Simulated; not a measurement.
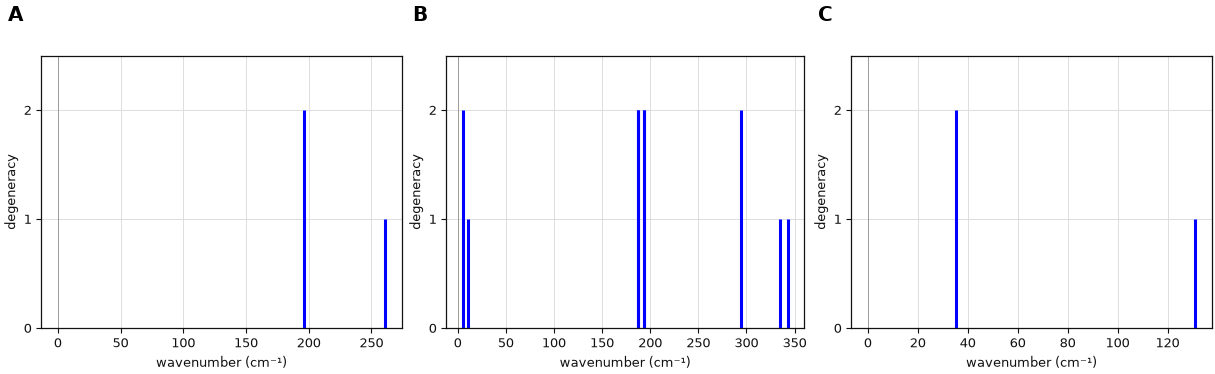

Each panel shows the zone-centre optical phonon frequencies (the three acoustic modes are left out) for one of these solids: Au, P6_3/mmc (No. 194), 18.0 Å³/atom; Ru, P6_3/mmc (No. 194), 13.5 Å³/atom; SnS₂, P6_3mc (No. 186), 27.6 Å³/atom.

Method: harmonic phonon frequencies at the zone centre with atoms at rest in the given cell, without the long-range term of polar modes, the three translations left out, imaginary frequencies are negative; plane waves with PAW datasets, Γ-centred k mesh. Level: PBE, no spin polarisation.

**Match the panels to the solids.**

A is Ru (modes from 196.1 to 261.0 cm⁻¹); B is SnS₂ (modes from 5.2 to 342.8 cm⁻¹); C is Au (modes from 35.4 to 131.1 cm⁻¹).

For Au, limits of the calculation: metal sensitive to the k mesh.

For Ru, limits of the calculation: metal sensitive to the k mesh.

For SnS₂, limits of the calculation: weakly bound, no dispersion correction.

Cost: 3 timed runs behind this (PBE phonon) took 25 s to 2.4 min of wall time each, on 1 to 2 threads of various AMD EPYC and Intel Xeon processors. The hosts were shared, so the times are rough. The program was a development build.
